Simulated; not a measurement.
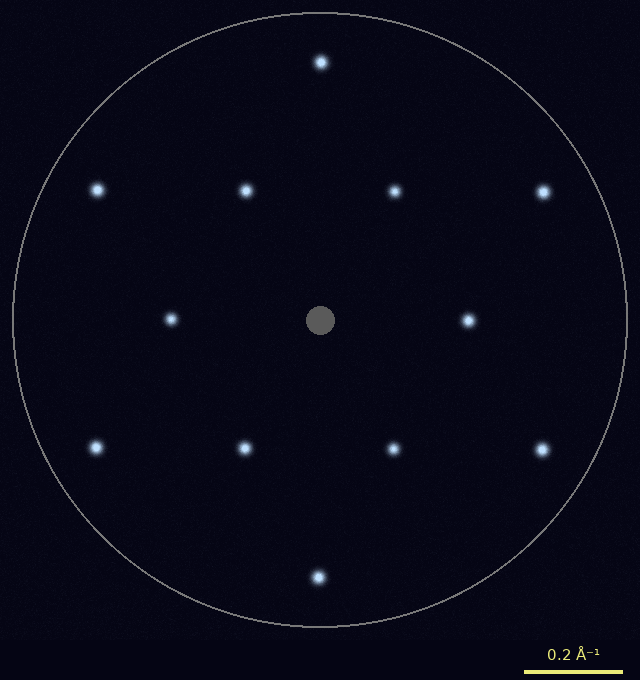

Simulated LEED pattern at 90 eV and normal incidence, from the upper face of a slab model. Spot positions follow from the surface net; brightness is a rough single-scattering estimate from the outer layers, good only for telling present from absent.

Q: What surface net do the spots show?

A: The spots form a hexagonal reciprocal net with shortest vectors 0.306 and 0.306 Å⁻¹ at 60.0°. The primitive real-space mesh has edges 3.77 and 3.77 Å at 60.0° (or its supplement) and area 12.3 Å².

The slab has composition ZrSeS (3 atoms a cell, 3.0 Å thick). Structure: the end point of a relaxation in a fixed cell with DFT PBE+D3(BJ), scalar-relativistic, plane waves, PAW.

```
Se Zr S
1.0
     3.77480    0.00000    0.00000
    -1.88740    3.26907    0.00000
     0.00000    0.00000   32.10592
Se Zr S
1 1 1
Direct
  0.33333 0.66667 0.45351
  0.66667 0.33333 0.50387
  0.00000 0.00000 0.54635
```

Q: Which atoms form the outermost layer?

A: The highest atoms of the upper face (within 0.6 Å of the top) are S; the spot positions alone do not show this.

Timing: the PBE+D3(BJ) relaxation behind this (3 atoms in its input) needed 38 s (wall time) on one thread (processor not recorded). Command: `dft run input.yaml --threads 1 --pin off --max-ram 3072MiB --backend cpu --events-out ev --progress --plain --runs-dir out`. The program was a development build.
